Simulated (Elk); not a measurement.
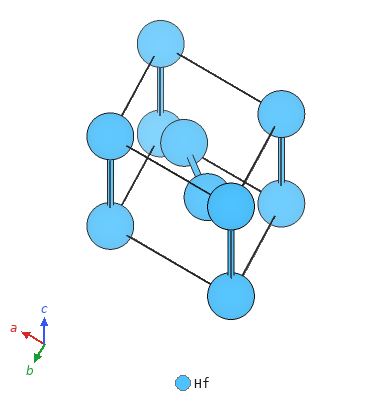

An orthographic ball-and-stick view of the structure, from a general direction. Atoms at the boundary of the conventional unit cell (the box) are drawn once for each face, edge or corner they touch.

Lattice: a = 4.962 Å, b = 4.962 Å, c = 3.025 Å, α = 90.00°, β = 90.00°, γ = 120.00°.

How many atoms count towards one cell?

3 (hafnium), counting shared atoms by their share.

State the space group and its number.

P6/mmm (No. 191), with Hf on 2d and Hf on 1a.

To which structure type does it belong?

Ω phase (AlB₂-like).

The structure comes from a structure listed in the Materials Project. The cell was then strained or its atoms displaced on purpose. It went into a calculation with Elk.

The Elk run behind this (3 atoms in its input) took 2.9 min of wall time on one thread of Arm Neoverse N1. Launch command: `OMP_NUM_THREADS=1 elk`. The host was shared with other jobs.
